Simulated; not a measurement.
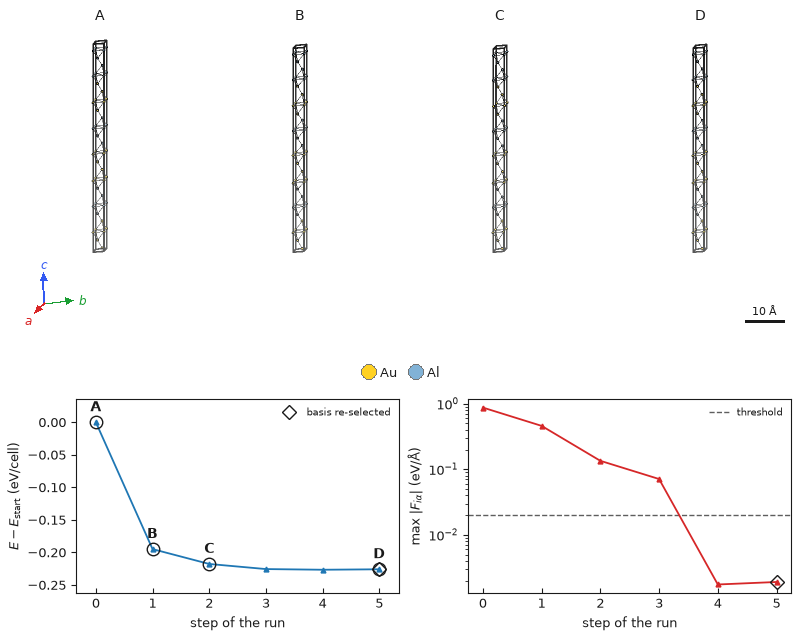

Frames of a relaxation of an interface cell of composition AlAu, marked on the history of the run. Style: ball-and-stick. Shown: the conventional cell (3 times the calculation's cell), slightly off an axis. Lengths and directions refer to the drawn axes.

Case: coherent stack.

These are results of an electronic-structure code, DFT r2SCAN, scalar-relativistic, plane waves, PAW, not measurements.

Input file:
```yaml
crystal:
  lattice:
    - [2.9162060727, 0.0, 0.0]
    - [-1.4581030364, 2.5255085417, 0.0]
    - [11.6640008109, 6.734214008, 18.5479456259]
  atoms:
    - { symbol: Au, position: [0.5229052784, 0.2614526392, 0.0269571633] }
    - { symbol: Au, position: [0.5049594297, 0.2524797149, 0.1553310726] }
    - { symbol: Au, position: [0.487013581, 0.2435067905, 0.2837049818] }
    - { symbol: Au, position: [0.4690677323, 0.2345338662, 0.412078891] }
    - { symbol: Al, position: [0.4690677323, 0.2345338662, 0.537078891] }
    - { symbol: Al, position: [0.487013581, 0.2435067905, 0.6587049818] }
    - { symbol: Al, position: [0.5049594297, 0.2524797149, 0.7803310726] }
    - { symbol: Al, position: [0.5229052784, 0.2614526392, 0.9019571633] }
basis:
  ecutwfc: 500
kpoints:
  mp_grid: { grid: [12, 12, 2] }
hamiltonian:
  xc: r2scan
scf:
  occupations: { method: gaussian, width: 0.1 }
output:
  forces: true
  stress: true
  eigenvalues: true
  populations: true
  write_density: true
  write_potential: true
  elf: true
  volumetric_format: npy
relax:
  adjacent_minimum: "off"
  f_tol: 0.02
  max_steps: 70
  cell: { fix: [a, b, gamma], stress_tol: 0.15 }
```

Run as
```bash
dft run input.yaml --threads 2 --pin off --max-ram 5120MiB --backend cpu --events-out ev --progress --plain --runs-dir out
```

> Describe the path.

The energy falls by 0.226 eV per cell of the calculation in 4 accepted moves (5 points after the start). The largest force component goes from 0.87 to 0.0019 eV/Å. Pressure: −2.31 GPa at the start and 0.13 GPa at the end. At 1 point the geometry stayed and the basis and grid were re-selected for the new cell (energy shift of 0.7 meV per cell of the calculation at most each time). The largest moves relative to the cell, 0.16 Å, are those of Au1 and Au4. Au4 goes along [0 −1 1]. Largest moves by element: Au 0.16 Å, Al 0.05 Å. The volume changes by −1.9 %, with a = b unchanged at 2.916 Å, c 55.644 → 54.561 Å (−1.9 %). Some distances before and after: Au1–Al8 2.865 → 2.662 Å, Au1–Au2 2.916 → 2.968 Å, Au2–Au3 2.916 → 2.957 Å, Al5–Al6 2.815 → 2.806 Å. Energy changes below include the shifts from bases selected anew. From step 0 to 1: Au atoms move most (0.20 Å), volume −2.0 %, energy −0.195 eV per cell of the calculation. From step 1 to 2: Au atoms move most (0.07 Å), volume −0.3 %, energy −22.9 meV per cell of the calculation. From step 2 to 5: Au atoms move most (0.06 Å), volume +0.4 %, energy −8.2 meV per cell of the calculation.

The r2SCAN cell relaxation behind this (8 atoms in its input) took 4.2 min (wall time) on 2 threads of Arm Neoverse V1, with a peak memory of 1.2 GiB. The host was shared, and the program was a development build.
